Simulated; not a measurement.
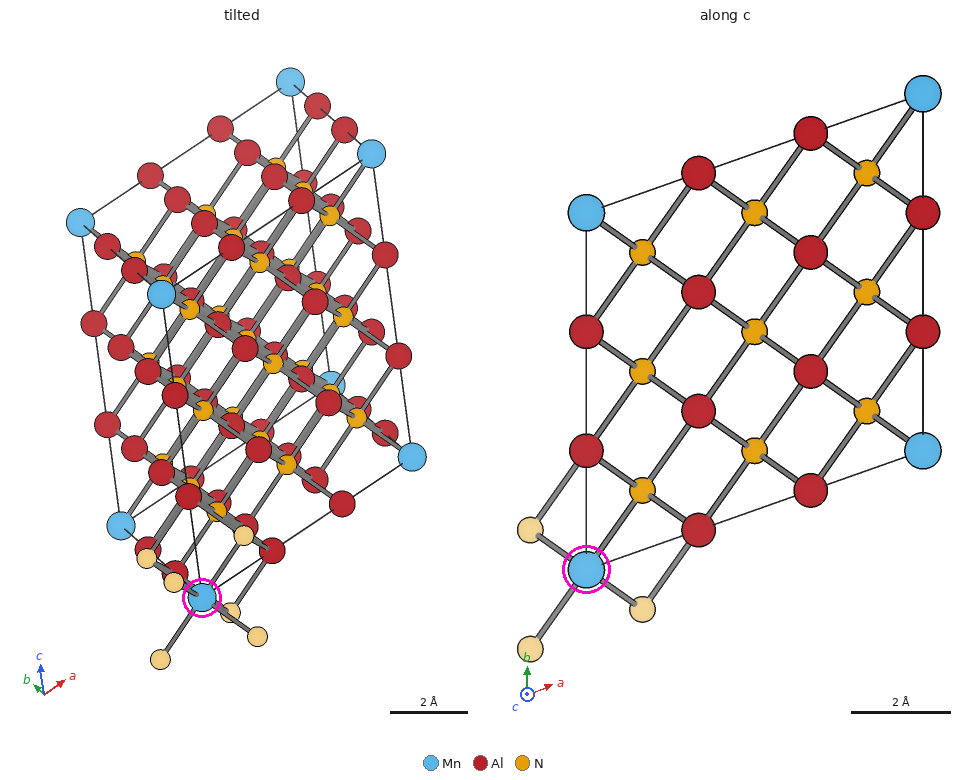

Structure drawing (ball-and-stick), viewed slightly off an axis and along the c axis. One simulation cell is framed, with atoms on its boundary repeated. The neighbours of the ringed atom that lie outside the box are added in fainter colours.

The cell is given by a = 8.35 Å, b = 8.35 Å, c = 8.35 Å, α = 60.00°, β = 60.00°, γ = 60.00°.

The composition is MnAl26N27.

**State the lattice type.**

Face-centred cubic.

**What sits at the ringed site, and what is around it?**

It is the only manganese atom in the cell, bonded to six N in an octahedral arrangement at about 2.0 Å.

**How many neighbours does Al have, and of what kind?**

Six N in an octahedral arrangement at about 2.0 Å. Not all metal-metal contacts are counted.

**How far does the bonding extend?**

The bonds build a three-dimensional framework.

Starting structure: an entry, possibly a prediction, of the Crystallography Open Database, repeated into a supercell with a point defect put in. Earlier steps of the study may have refined or changed the cell and positions. An electronic-structure calculation with the program was run on it.

At this level of theory the cell isn't at rest (compressed, at 34 GPa and force components up to 0.7 eV/Å), so its distances can differ from those at equilibrium, the more so the softer the solid.

Time and hardware: the run behind this (54 atoms in its input) took 62 s on one thread of Intel Xeon 6975P-C (Granite Rapids). Command: `dft run input.yaml --threads 1 --pin off --max-ram 3072MiB --backend cpu --events-out ev --progress --plain --runs-dir out`. The host was shared, and the program was a development build.
